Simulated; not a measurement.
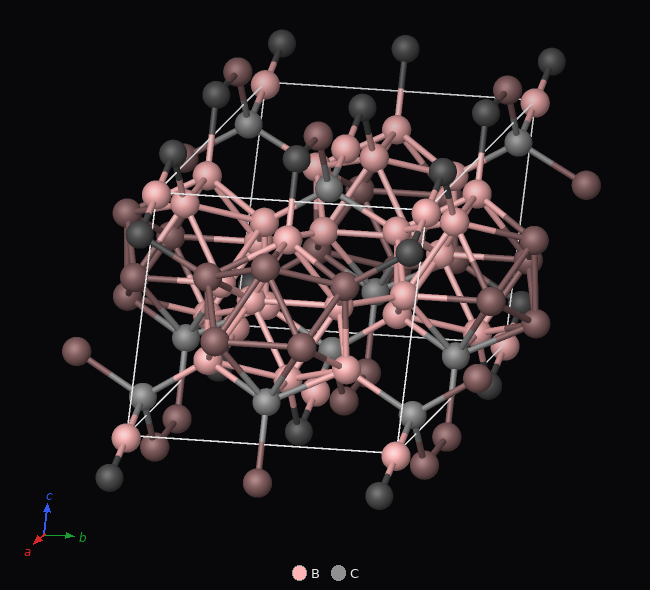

Crystal structure, ball-and-stick style, seen slightly off an axis. The conventional unit cell is drawn as a box. Periodic images bonded to atoms of the box are shown as well, in fainter colours.

B4C, space group Cm (No. 8), a = 8.753 Å, b = 5.594 Å, c = 5.045 Å, α = 90.00°, β = 118.80°, γ = 90.00°. The cell started as a structure listed in the Materials Project. Earlier steps of the study may have refined or changed the cell and positions. A calculation with the program used it as input.

This one geometry was computed with an electronic-structure code (DFT, plane waves, PAW) at four levels of theory: PBE, PBE0, HSE06 and r2SCAN. It was relaxed beforehand with r2SCAN.

Which level gives the highest pressure at this volume, and what does that say about its equilibrium volume?

Highest: PBE (1.8 GPa), which points to the largest equilibrium volume. Lowest, with the smallest volume: PBE0 (-2.1 GPa) and HSE06 (-2.0 GPa). Levels within 0.5 GPa of each other can't be told apart.

How does the band gap change with the level of theory?

PBE: a gap of 2.92 eV, indirect; r2SCAN: a gap of 3.22 eV, indirect; HSE06: a gap of 3.80 eV, indirect; PBE0: a gap of 4.52 eV, indirect.

Collect the results in a table.

| level | cutoff (eV) | k-mesh of the run's cell | gap (eV) | pressure (GPa) |
| --- | --- | --- | --- | --- |
| PBE | 420 | 6×6×6 | 2.92 | 1.8 |
| PBE0 | 420 | 4×4×4 | 4.52 | -2.1 |
| HSE06 | 420 | 4×4×4 | 3.80 | -2.0 |
| r2SCAN | 500 | 6×6×6 | 3.22 | 0.0 |

Gaps are taken on the k-mesh, the band path or extra points of each run.

Wall-clock times with 15 atoms in the input: PBE band structure, 15 s; r2SCAN single point, 23 s; HSE06 single point, 83 s; PBE0 single point, 2.8 min. They ran on one NVIDIA H100 GPU, with 2 threads of AMD EPYC 7R13 (Zen 3). Each time covers all that its run computed. The hosts were shared, so the times are rough. The program was a development build.
